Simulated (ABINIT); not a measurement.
**PbS: band-structure run (part 2 of 2)**

The same run, continued: PbS (R3m, 2 atoms in the cell); Kohn-Sham DFT of a periodic cell, TB-mBJ, JTH PAW LDA v2.0, no spin polarisation (ABINIT 10.8.3); cutoff 707.5 eV, 7×7×7 k-mesh, fermi-dirac of 0.05 eV. The structure derives from a Materials Project entry.

Geometry of the input (Å; fractional positions):
```
2.1127  1.2197  3.4519
-2.1127  1.2197  3.4519
0.0000  -2.4395  3.4519
Pb 0.9806  0.9806  0.9806
S  0.4750  0.4750  0.4750
```

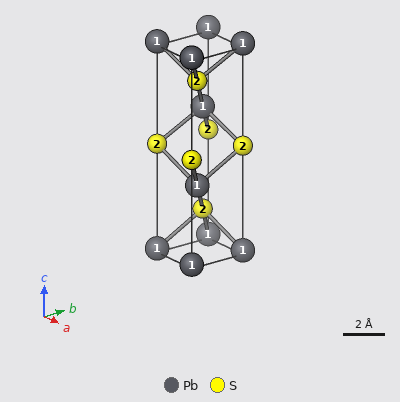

The structure as given in the input (ball-and-stick view of the cell 3 times as large as that of the calculation, set on its symmetry axes, seen slightly off an axis; atoms are numbered from 1 in the order of the input). An atom can appear more than once, as a periodic image.

**What the program printed, continued**
```
--- !EnergyTermsWithPAWCore
iteration_state     : {dtset: 1, }
comment             : 'Components of total free energy, including PAW core contributions'
Total energy        : -2.08788701542335E+04
Total energy DC     : -2.08788701548497E+04
Total energy (eV)   : -5.68143000146531E+05
Total energy DC (eV): -5.68143000163300E+05
...

================================================================================
== DATASET  2 ==================================================================

--- !DatasetInfo
iteration_state: {dtset: 2, }
dimensions: {natom: 2, nkpt: 14, mband: 20, nsppol: 1, nspinor: 1, nspden: 1, mpw: 2290, }
cutoff_energies: {ecut:  26.0, pawecutdg:  48.0, }
electrons: {nelect:   2.00000000E+01, charge:   0.00000000E+00, occopt:   3.00000000E+00, tsmear:   1.83746611E-03, }
meta: {optdriver: 0, ionmov: 0, optcell: 0, iscf: -2, paral_kgb: 0, }
...

 mkfilename : getden/=0, take file _DEN from output of DATASET   1.

 mkfilename : getkden/=0, take file _KDEN from output of DATASET   1.

 Real(R)+Recip(G) space primitive vectors, cartesian coordinates (Bohr,Bohr^-1):
 R(1)=  3.9923520  2.3049855  6.5231763  G(1)=  0.1252395  0.0723070  0.0510999
 R(2)= -3.9923520  2.3049855  6.5231763  G(2)= -0.1252395  0.0723070  0.0510999
 R(3)=  0.0000000 -4.6099710  6.5231763  G(3)=  0.0000000 -0.1446141  0.0510999
 Unit cell volume ucvol=  3.6016988E+02 bohr^3
 Angles (23,13,12)=  5.99750259E+01  5.99750259E+01  5.99750259E+01 degrees

 Coarse grid specifications (used for wave-functions):

 getcut: wavevector=  0.0000  0.0000  0.0000  ngfft=  40  40  40
         ecut(hartree)=     26.000   => boxcut(ratio)=   2.18165

 Fine grid specifications (used for densities):

 getcut: wavevector=  0.0000  0.0000  0.0000  ngfft=  50  50  50
         ecut(hartree)=     48.000   => boxcut(ratio)=   2.00784
--------------------------------------------------------------------------------

================================================================================
 Non-SCF case, kpt    1 (  0.00000  0.00000  0.00000), residuals and eigenvalues=
  2.93E-12  9.06E-12  3.24E-12  5.30E-12  6.88E-12  3.81E-12  6.20E-12  2.50E-12
  3.02E-12  9.34E-12  7.80E-12  4.21E-12  9.85E-12  1.35E-12  5.74E-12  4.57E-12
  2.72E-12  5.22E-12  5.19E-12  2.70E-12
 -4.0688E-01 -4.0688E-01 -4.0688E-01 -4.0686E-01 -4.0686E-01 -2.6778E-01
  1.9282E-02  1.4536E-01  1.4536E-01  1.4552E-01  4.3295E-01  4.3408E-01
  4.3408E-01  4.8544E-01  4.8544E-01  4.8644E-01  5.5843E-01  5.5843E-01
  5.9467E-01  5.9744E-01
 Non-SCF case, kpt    2 (  0.07143  0.00000  0.00000), residuals and eigenvalues=
  8.34E-12  5.22E-12  3.53E-12  9.91E-12  4.73E-12  9.08E-12  2.50E-12  9.37E-12
  9.77E-12  2.89E-12  4.37E-12  3.17E-12  3.69E-12  5.86E-12  4.50E-12  3.06E-12
  7.42E-12  7.17E-12  5.53E-12  3.63E-12
 -4.0693E-01 -4.0692E-01 -4.0686E-01 -4.0681E-01 -4.0680E-01 -2.6634E-01
  1.3091E-02  1.4581E-01  1.4592E-01  1.5054E-01  4.1536E-01  4.2206E-01
  4.2264E-01  4.8789E-01  4.9019E-01  4.9228E-01  5.7271E-01  5.7280E-01
  6.0716E-01  6.1223E-01
 Non-SCF case, kpt    3 (  0.14286  0.00000  0.00000), residuals and eigenvalues=
  8.74E-12  3.07E-12  9.73E-12  9.97E-12  3.61E-12  7.76E-12  5.36E-12  4.10E-12
  8.48E-12  9.56E-12  3.62E-12  2.32E-12  3.66E-12  6.23E-12  3.20E-12  5.40E-12
  1.31E-11  2.41E-11  6.76E-12  1.54E-10
 -4.0706E-01 -4.0705E-01 -4.0683E-01 -4.0664E-01 -4.0662E-01 -2.6212E-01
 -2.6244E-03  1.4713E-01  1.4724E-01  1.6316E-01  3.8307E-01  3.9749E-01
  3.9779E-01  4.9293E-01  5.0135E-01  5.0196E-01  6.0698E-01  6.0708E-01
  6.3724E-01  6.5159E-01
 Non-SCF case, kpt    4 (  0.21429  0.00000  0.00000), residuals and eigenvalues=
  6.60E-12  6.58E-12  6.74E-12  9.78E-12  4.40E-12  2.31E-12  1.62E-12  5.38E-12
  8.05E-12  7.72E-12  4.49E-12  8.94E-12  2.52E-12  1.00E-12  9.77E-12  8.39E-12
  2.57E-10  5.01E-11  2.64E-10  1.59E-11
 -4.0725E-01 -4.0723E-01 -4.0680E-01 -4.0637E-01 -4.0636E-01 -2.5548E-01
 -2.2877E-02  1.4923E-01  1.4935E-01  1.7872E-01  3.4995E-01  3.7159E-01
  3.7168E-01  4.9943E-01  5.1773E-01  5.1786E-01  6.5063E-01  6.5070E-01
  6.7714E-01  6.9935E-01
 Non-SCF case, kpt    5 (  0.28571  0.00000  0.00000), residuals and eigenvalues=
  7.60E-12  5.65E-12  4.17E-12  3.65E-12  4.88E-12  9.05E-12  2.02E-12  5.49E-12
  2.18E-12  4.40E-12  4.69E-12  2.47E-12  1.75E-12  3.77E-12  2.05E-12  2.49E-12
  2.61E-10  2.35E-10  6.56E-11  7.03E-09
 -4.0745E-01 -4.0744E-01 -4.0677E-01 -4.0608E-01 -4.0607E-01 -2.4720E-01
 -4.3820E-02  1.5187E-01  1.5199E-01  1.9440E-01  3.2017E-01  3.4858E-01
  3.4862E-01  5.1238E-01  5.3904E-01  5.3904E-01  6.9824E-01  6.9826E-01
  7.0928E-01  7.3863E-01
 Non-SCF case, kpt    6 (  0.35714  0.00000  0.00000), residuals and eigenvalues=
  4.31E-12  5.18E-12  3.11E-12  2.23E-12  6.17E-12  7.88E-12  4.64E-12  5.81E-12
  1.22E-12  7.28E-12  1.60E-12  8.51E-12  1.53E-12  8.50E-12  6.84E-12  8.05E-12
  4.27E-09  3.41E-06  1.81E-07  1.53E-05
 -4.0764E-01 -4.0762E-01 -4.0673E-01 -4.0582E-01 -4.0580E-01 -2.3858E-01
 -6.2400E-02  1.5458E-01  1.5470E-01  2.0898E-01  2.9515E-01  3.3053E-01
  3.3065E-01  5.3316E-01  5.6393E-01  5.6396E-01  6.8917E-01  7.4241E-01
  7.4250E-01  7.7318E-01
 Non-SCF case, kpt    7 (  0.42857  0.00000  0.00000), residuals and eigenvalues=
  7.58E-12  4.08E-12  4.26E-12  6.34E-12  9.12E-12  9.69E-12  5.99E-12  6.30E-12
  1.86E-12  6.82E-12  6.73E-12  7.46E-12  4.86E-12  7.07E-12  5.00E-12  8.59E-12
  1.77E-11  2.87E-08  3.06E-09  3.04E-07
 -4.0777E-01 -4.0775E-01 -4.0672E-01 -4.0564E-01 -4.0562E-01 -2.3171E-01
 -7.5583E-02  1.5668E-01  1.5680E-01  2.2146E-01  2.7617E-01  3.1897E-01
  3.1914E-01  5.6014E-01  5.8851E-01  5.8851E-01  6.5118E-01  7.2603E-01
  7.2648E-01  7.9280E-01
 Non-SCF case, kpt    8 (  0.50000  0.00000  0.00000), residuals and eigenvalues=
  6.89E-12  2.56E-12  4.56E-12  7.94E-12  5.80E-12  5.31E-12  7.37E-12  5.98E-12
  7.57E-12  4.97E-12  7.11E-12  8.01E-12  4.65E-12  2.54E-12  7.63E-12  3.80E-12
  4.16E-12  1.77E-10  1.97E-10  1.82E-07
 -4.0782E-01 -4.0779E-01 -4.0671E-01 -4.0557E-01 -4.0556E-01 -2.2901E-01
 -8.0432E-02  1.5749E-01  1.5761E-01  2.2757E-01  2.6785E-01  3.1497E-01
  3.1516E-01  5.7998E-01  6.0080E-01  6.0085E-01  6.2673E-01  7.0963E-01
  7.1012E-01  8.1148E-01
 Non-SCF case, kpt    9 (  0.50000  0.04165 -0.04165), residuals and eigenvalues=
  9.39E-12  7.71E-12  7.66E-12  2.86E-12  5.24E-12  6.35E-12  6.88E-12  6.27E-12
  1.52E-12  5.00E-12  9.44E-12  8.91E-12  3.18E-12  8.09E-12  6.28E-12  2.07E-12
  9.69E-12  2.36E-10  4.16E-10  1.11E-04
 -4.0795E-01 -4.0773E-01 -4.0667E-01 -4.0563E-01 -4.0557E-01 -2.2808E-01
 -7.8858E-02  1.4790E-01  1.5458E-01  2.1596E-01  2.7677E-01  3.1986E-01
  3.3054E-01  5.6551E-01  5.9724E-01  6.1668E-01  6.1991E-01  7.1352E-01
  7.2196E-01  8.0590E-01
 Non-SCF case, kpt   10 (  0.50000  0.08330 -0.08330), residuals and eigenvalues=
  7.98E-12  8.77E-12  5.38E-12  1.40E-12  9.60E-12  8.11E-12  7.67E-12  4.54E-12
  6.81E-12  9.34E-12  1.61E-12  2.41E-12  5.83E-12  5.49E-12  9.50E-12  6.46E-12
  9.16E-12  6.74E-10  6.51E-09  3.82E-05
 -4.0835E-01 -4.0754E-01 -4.0656E-01 -4.0582E-01 -4.0555E-01 -2.2549E-01
 -7.4269E-02  1.2744E-01  1.4278E-01  1.9871E-01  2.9267E-01  3.3724E-01
  3.5998E-01  5.4851E-01  5.7845E-01  6.2027E-01  6.3907E-01  7.2522E-01
  7.3770E-01  7.9483E-01
 Non-SCF case, kpt   11 (  0.50000  0.12495 -0.12495), residuals and eigenvalues=
  4.58E-12  9.36E-12  5.32E-12  5.69E-12  7.59E-12  7.89E-12  4.34E-12  2.43E-12
  9.95E-12  4.91E-12  6.48E-12  6.21E-12  3.10E-12  2.15E-12  6.59E-12  5.22E-12
  5.75E-12  6.50E-09  3.49E-08  1.52E-05
 -4.0894E-01 -4.0731E-01 -4.0642E-01 -4.0603E-01 -4.0548E-01 -2.2185E-01
 -6.7147E-02  1.0597E-01  1.2150E-01  1.9002E-01  3.0524E-01  3.6510E-01
  3.8745E-01  5.3832E-01  5.5616E-01  6.3027E-01  6.5894E-01  7.3065E-01
  7.4351E-01  7.8911E-01
 Non-SCF case, kpt   12 (  0.50000  0.16660 -0.16660), residuals and eigenvalues=
  8.52E-12  4.13E-12  4.91E-12  3.09E-12  7.83E-12  6.35E-12  9.43E-12  5.43E-12
  3.23E-12  8.36E-12  2.94E-12  3.35E-12  2.39E-12  7.81E-12  7.36E-12  8.21E-12
  9.28E-12  1.65E-10  3.51E-06  1.72E-04
 -4.0954E-01 -4.0709E-01 -4.0635E-01 -4.0620E-01 -4.0533E-01 -2.1808E-01
 -5.8611E-02  8.8241E-02  9.8314E-02  1.8728E-01  3.1522E-01  3.9282E-01
  4.0574E-01  5.3635E-01  5.4193E-01  6.4410E-01  6.7536E-01  7.0654E-01
  7.5871E-01  7.9854E-01
 Non-SCF case, kpt   13 (  0.50000  0.20825 -0.20825), residuals and eigenvalues=
  5.78E-12  2.48E-12  7.71E-12  8.34E-12  2.20E-12  4.37E-12  6.09E-12  8.60E-12
  8.86E-12  6.54E-12  2.77E-12  4.88E-12  4.92E-12  3.68E-12  3.03E-12  3.25E-12
  1.72E-11  7.82E-12  8.70E-06  2.22E-04
 -4.1000E-01 -4.0693E-01 -4.0635E-01 -4.0631E-01 -4.0518E-01 -2.1524E-01
 -5.0945E-02  7.6731E-02  8.0534E-02  1.8666E-01  3.2259E-01  4.1057E-01
  4.1414E-01  5.3881E-01  5.4056E-01  6.5794E-01  6.7951E-01  6.8581E-01
  7.7473E-01  7.9923E-01
 Non-SCF case, kpt   14 (  0.50000  0.24991 -0.24991), residuals and eigenvalues=
  4.15E-12  6.97E-12  2.32E-12  8.93E-12  9.39E-12  6.45E-12  2.04E-12  1.61E-12
  6.53E-12  6.50E-12  5.45E-12  1.61E-12  3.38E-12  7.68E-12  4.78E-12  7.10E-12
  5.53E-12  3.43E-11  6.35E-07  6.89E-05
 -4.1016E-01 -4.0686E-01 -4.0637E-01 -4.0636E-01 -4.0511E-01 -2.1420E-01
 -4.7637E-02  7.3186E-02  7.3235E-02  1.8662E-01  3.2542E-01  4.1602E-01
  4.1606E-01  5.4205E-01  5.4214E-01  6.6439E-01  6.6741E-01  6.8844E-01
  7.8741E-01  7.8754E-01

Result for kinetic energy density :

--------------------------------------------------------------------------------
 Total kinetic energy density [Ha/Bohr^3]
)     Maximum=    4.7516E-01  at reduced coord.    0.4600    0.4800    0.4800
)     Minimum=    1.8981E-04  at reduced coord.    0.9800    0.9800    0.9800
   Integrated=    9.3331E+00
--------------------------------------------------------------------------------

--- !ResultsGS
iteration_state: {dtset: 2, }
comment   : Summary of ground state results
lattice_vectors:
- [  3.9923520,   2.3049855,   6.5231763, ]
- [ -3.9923520,   2.3049855,   6.5231763, ]
- [  0.0000000,  -4.6099710,   6.5231763, ]
lattice_lengths: [   7.98772,    7.98772,    7.98772, ]
lattice_angles: [ 59.975,  59.975,  59.975, ] # degrees, (23, 13, 12)
lattice_volume:   3.6016988E+02
convergence: {deltae:  0.000E+00, res2:  0.000E+00, residm:  9.974E-12, diffor:  0.000E+00, }
etotal    :  -5.74440143E+01
entropy   :   0.00000000E+00
fermie    :   2.48814989E-01
cartesian_stress_tensor: null
pressure_GPa: null
xred      :
- [  9.8057E-01,   9.8057E-01,   9.8057E-01, Pb]
- [  4.7504E-01,   4.7504E-01,   4.7504E-01,  S]
cartesian_forces: null
force_length_stats: {min: null, max: null, mean: null, }
...

 Integrated electronic density in atomic spheres:
 ------------------------------------------------
 Atom  Sphere_radius  Integrated_density
    1        2.40264         11.29609569
    2        1.90380          3.54452225

================================================================================

 ----iterations are completed or convergence reached----

 Mean square residual over all n,k,spin=   56.241E-13; max=  99.741E-13
 reduced coordinates (array xred) for    2 atoms
       0.980565780000      0.980565780000      0.980565780000
       0.475035550000      0.475035550000      0.475035550000

 cartesian coordinates (angstrom) at end:
    1      0.00000000000000    -0.00000000009806    10.15449285582283
    2      0.00000000000000    -0.00000000004750     4.91934880568325
 length scales=  1.889726125908  1.889726125908  1.889726125908 bohr
              =  1.000000000000  1.000000000000  1.000000000000 angstroms
 Eigenvalues (   eV  ) for nkpt=  14  k points:
 kpt#   1, nband= 20, wtk=  1.00000, kpt=  0.0000  0.0000  0.0000 (reduced coord)
 -11.07180  -11.07180  -11.07179  -11.07134  -11.07134   -7.28674    0.52469    3.95552
   3.95552    3.95977   11.78130   11.81182   11.81182   13.20963   13.20963   13.23672
  15.19552   15.19552   16.18191   16.25721
 kpt#   2, nband= 20, wtk=  1.00000, kpt=  0.0714  0.0000  0.0000 (reduced coord)
 -11.07312  -11.07297  -11.07112  -11.06995  -11.06968   -7.24741    0.35622    3.96768
   3.97058    4.09637   11.30251   11.48489   11.50071   13.27627   13.33870   13.39560
  15.58411   15.58670   16.52157   16.65955
 kpt#   3, nband= 20, wtk=  1.00000, kpt=  0.1429  0.0000  0.0000 (reduced coord)
 -11.07673  -11.07647  -11.07040  -11.06511  -11.06479   -7.13255   -0.07141    4.00360
   4.00662    4.43970   10.42381   10.81632   10.82441   13.41321   13.64241   13.65898
  16.51670   16.51954   17.34007   17.73065
 kpt#   4, nband= 20, wtk=  1.00000, kpt=  0.2143  0.0000  0.0000 (reduced coord)
 -11.08177  -11.08140  -11.06946  -11.05791  -11.05758   -6.95209   -0.62252    4.06075
   4.06394    4.86320    9.52263   10.11141   10.11387   13.59025   14.08825   14.09175
  17.70463   17.70648   18.42584   19.03019
 kpt#   5, nband= 20, wtk=  1.00000, kpt=  0.2857  0.0000  0.0000 (reduced coord)
 -11.08739  -11.08690  -11.06871  -11.04997  -11.04961   -6.72668   -1.19241    4.13249
   4.13577    5.28976    8.71236    9.48531    9.48638   13.94258   14.66792   14.66806
  19.00001   19.00075   19.30042   20.09913
 kpt#   6, nband= 20, wtk=  1.00000, kpt=  0.3571  0.0000  0.0000 (reduced coord)
 -11.09250  -11.09191  -11.06782  -11.04282  -11.04243   -6.49214   -1.69798    4.20626
   4.20958    5.68659    8.03146    8.99410    8.99744   14.50791   15.34519   15.34611
  18.75332   20.20209   20.20453   21.03934
 kpt#   7, nband= 20, wtk=  1.00000, kpt=  0.4286  0.0000  0.0000 (reduced coord)
 -11.09606  -11.09540  -11.06735  -11.03794  -11.03752   -6.30517   -2.05671    4.26353
   4.26684    6.02629    7.51490    8.67957    8.68419   15.24218   16.01412   16.01416
  17.71947   19.75630   19.76851   21.57313
 kpt#   8, nband= 20, wtk=  1.00000, kpt=  0.5000  0.0000  0.0000 (reduced coord)
 -11.09723  -11.09655  -11.06715  -11.03616  -11.03573   -6.23173   -2.18867    4.28548
   4.28878    6.19249    7.28853    8.57088    8.57592   15.78200   16.34870   16.35002
  17.05418   19.31005   19.32343   22.08148
 kpt#   9, nband= 20, wtk=  1.00000, kpt=  0.5000  0.0417 -0.0417 (reduced coord)
 -11.10091  -11.09491  -11.06607  -11.03789  -11.03609   -6.20644   -2.14585    4.02458
   4.20627    5.87645    7.53126    8.70372    8.99447   15.38840   16.25160   16.78079
  16.86868   19.41588   19.64548   21.92979
 kpt#  10, nband= 20, wtk=  1.00000, kpt=  0.5000  0.0833 -0.0833 (reduced coord)
 -11.11190  -11.08986  -11.06302  -11.04293  -11.03551   -6.13587   -2.02097    3.46790
   3.88536    5.40721    7.96395    9.17684    9.79552   14.92580   15.74033   16.87829
  17.38984   19.73430   20.07374   21.62850
 kpt#  11, nband= 20, wtk=  1.00000, kpt=  0.5000  0.1250 -0.1250 (reduced coord)
 -11.12780  -11.08358  -11.05939  -11.04864  -11.03363   -6.03686   -1.82716    2.88353
   3.30623    5.17060    8.30612    9.93485   10.54298   14.64851   15.13386   17.15049
  17.93069   19.88208   20.23184   21.47272
 kpt#  12, nband= 20, wtk=  1.00000, kpt=  0.5000  0.1666 -0.1666 (reduced coord)
 -11.14426  -11.07762  -11.05733  -11.05335  -11.02969   -5.93426   -1.59489    2.40117
   2.67525    5.09607    8.57749   10.68913   11.04068   14.59469   14.74663   17.52685
  18.37752   19.22595   20.64568   21.72949
 kpt#  13, nband= 20, wtk=  1.00000, kpt=  0.5000  0.2083 -0.2083 (reduced coord)
 -11.15662  -11.07306  -11.05734  -11.05639  -11.02543   -5.85689   -1.38629    2.08795
   2.19144    5.07932    8.77800   11.17208   11.26945   14.66180   14.70946   17.90359
  18.49051   18.66175   21.08146   21.74814
 kpt#  14, nband= 20, wtk=  1.00000, kpt=  0.5000  0.2499 -0.2499 (reduced coord)
 -11.16114  -11.07117  -11.05780  -11.05759  -11.02360   -5.82855   -1.29626    1.99148
   1.99284    5.07821    8.85505   11.32057   11.32148   14.74987   14.75229   18.07888
  18.16102   18.73345   21.42639   21.42995

== END DATASET(S) ==============================================================
================================================================================

 -outvars: echo values of variables after computation  --------
            acell      1.8897261259E+00  1.8897261259E+00  1.8897261259E+00 Bohr
           etotal1    -5.7444014263E+01
            fcart1     9.9999999999E+99  9.9999999999E+99  9.9999999999E+99
                       9.9999999999E+99  9.9999999999E+99  9.9999999999E+99
            rprim      2.1126617058E+00  1.2197458045E+00  3.4519162518E+00
                      -2.1126617058E+00  1.2197458045E+00  3.4519162518E+00
                       0.0000000000E+00 -2.4394916091E+00  3.4519162518E+00
           strten1     9.9999999999E+99  9.9999999999E+99  9.9999999999E+99
                       9.9999999999E+99  9.9999999999E+99  9.9999999999E+99
           xangst      2.9748051561E-17 -9.8056571565E-11  1.0154492856E+01
                       1.5290939704E-17 -4.7503561691E-11  4.9193488057E+00
             xred      9.8056578000E-01  9.8056578000E-01  9.8056578000E-01
                       4.7503555000E-01  4.7503555000E-01  4.7503555000E-01
 Calculation completed.
```

The TB-mBJ band structure behind this (2 atoms in its input) needed 9.3 min (wall time) on one thread of Arm Neoverse V1. The command was `abinit run.abi > log 2>&1`. The host was shared with other jobs.
